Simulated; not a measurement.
System: Sb.

The calculation's input:

```
crystal:
  lattice:
    - [-1.5765401831, 1.5765401831, 2.7119384313]
    - [1.5765401831, -1.5765401831, 2.7119384313]
    - [1.5765401831, 1.5765401831, -2.7119384313]
  atoms:
    - { symbol: Sb, position: [0.0, 0.0, 0.0] }
hamiltonian:
  xc: pbe
  pseudopotentials: { kind: paw }
kpoints:
  mp_grid: { grid: [12, 12, 12] }
scf:
  occupations: { method: fermi_dirac, width: 0.05 }
output:
  forces: true
  stress: true
  eigenvalues: true
  write_density: true
  write_potential: true
  elf: true
  volumetric_format: npy
relax:
  f_tol: 0.01
  max_steps: 40
  cell: { stress_tol: 0.05 }
```

Run with:

```sh
dft run input.yaml --threads 2 --pin off --max-ram 5632MiB --backend cpu --events-out ev --progress --plain --runs-dir out
```

Below, planes, directions and counts refer to the conventional cell (a = 3.22 Å, b = 3.22 Å, c = 5.31 Å, α = 90.00°, β = 90.00°, γ = 90.00°).

The fields are those of the run's last geometry, not of the input's.

Space group I4/mmm; a cell that goes back to a database of computed crystals (as listed there, or changed since), not necessarily the ambient phase.

The calculation used Kohn-Sham DFT of a periodic cell, PBE, built-in PAW.

> What will maps of the valence pseudo-density and electron localisation function show?

Sb–Sb (3.22 Å): the density is about 0.2 e/Å³ at the midpoint; the ELF is about 0.40 at the midpoint.

> Does the calculation make it a metal, or give it a gap?

It is metallic or semimetallic at this level of theory: no gap opens.

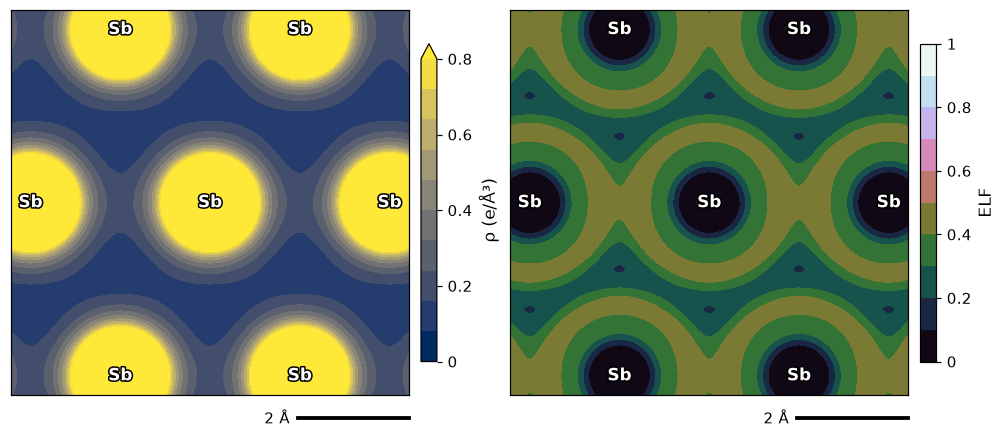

Computed valence pseudo-density and electron localisation function on the (011) plane of the conventional cell, in this order. 

In a PAW calculation such maps are meaningful between the atoms, not at the nuclei.

Cost: the PBE cell relaxation behind this took 18 s of wall time on 2 threads of Arm Neoverse V1, with a peak memory of 0.35 GiB. The host was shared, so the time is rough. The program was a development build.
